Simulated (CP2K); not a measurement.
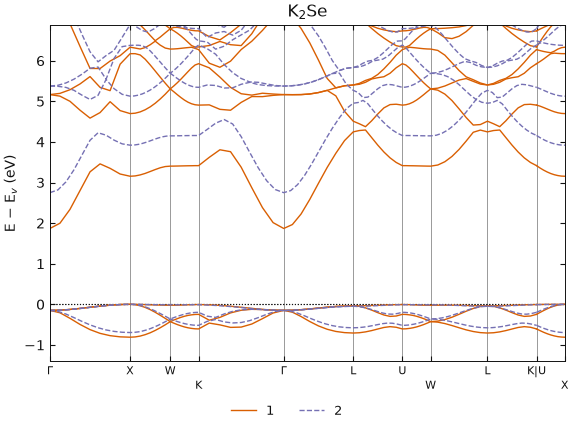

Band structures of antifluorite-type K₂Se, space group Fm-3m, 3 atoms in the primitive cell (cubic a = 7.676 Å), by two methods on the same cell. Each is counted from its own valence-band top.

Question: Which curve is which? The methods: LDA, TB-mBJ.

Answer: 1 is LDA; 2 is TB-mBJ. LDA gives a gap of 1.87 eV along the path and TB-mBJ gives a gap of 2.75 eV along the path.

Settings. LDA: GTH_POTENTIALS Se GTH-PADE-q6, K GTH-PADE-q9; TZVP-MOLOPT-PBE-GTH basis, no spin polarisation, no spin-orbit coupling, 6×6×6 k mesh, Fermi-Dirac smearing of 0.05 eV (CP2K). TB-mBJ: POTENTIAL_UZH Se GTH-PBE-q6, K GTH-PBE-q9; TZVP-MOLOPT-PBE-GTH basis, no spin polarisation, no spin-orbit coupling, 6×6×6 k mesh, Fermi-Dirac smearing of 0.05 eV (CP2K 2026.2).

The basis of atomic orbitals isn't converged, which shifts gaps and empty levels. Spin-orbit coupling is left out, which matters for Se. LDA, GGA and most meta-GGA functionals understate gaps. TB-mBJ: this is a model potential without an energy functional, so only levels have meaning. TB-mBJ: the potentials were made for another functional.

Wall time of the runs with 3 atoms in the input: LDA band structure, 37 s on one thread of Arm Neoverse V1; TB-mBJ band structure, 3.1 min on one thread of Arm Neoverse N1. Launch command: `OMP_NUM_THREADS=1 cp2k.psmp -i k2se_bands.inp -o k2se_bands.out`. The times give a sense of scale, and aren't a controlled comparison. The hosts were shared with other jobs, which can slow a run.
